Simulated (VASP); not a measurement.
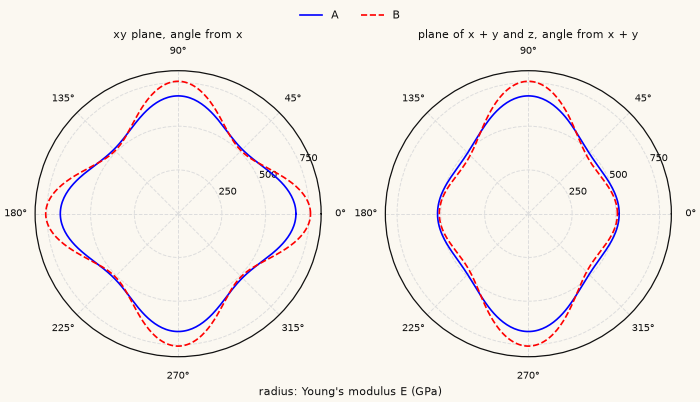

The figure compares two calculations of the directional Young's modulus. The first is for TaC, space group Fm-3m (No. 225).

Structure:
```
CELL_PARAMETERS angstrom
0.00000 2.23899 2.23899
2.23899 0.00000 2.23899
2.23899 2.23899 0.00000
ATOMIC_POSITIONS crystal
Ta 0.00000 0.00000 0.00000
C 0.50000 0.50000 0.50000
```

How it was computed, with VASP 6.6.1: plane-wave DFT, no spin polarisation; elastic constants in Voigt order on the axes of the given cell. Level: PBE.

| setting | value |
| --- | --- |
| k mesh | 10×10×10 |
| occupations | Gaussian |
| smearing width | 0.1 eV |
| potentials | VASP PAW PBE potentials, recommended |
| wave cutoff | 520 eV |

In the second, Ta is replaced by Nb on all its sites, which gives NbC in the same structure (cell of 11.26 Å³/atom against 11.22).

Q: Which of A and B is the second calculation, and what did the change do?

A: A. The bulk modulus falls from 325.6 to 301.7 GPa (−7.3 %), the shear modulus hardly changes (233.9 and 231.6 GPa), the least Young's modulus over all directions rises from 459.0 to 482.1 GPa (+5.0 %) and the largest falls from 756.6 to 673.2 GPa (−11 %).

Timing: of two timed runs behind this (PBE single point; inputs of 2 atoms), the shorter took 2.9 min of wall time and the longer 5.1 min, on one MPI rank of Intel Xeon 6975P-C (Granite Rapids) or Intel Xeon Platinum 8488C (Sapphire Rapids). Launch command: `mpirun -np 1 vasp_std > vasp.out`. The hosts were shared, so the times are rough.
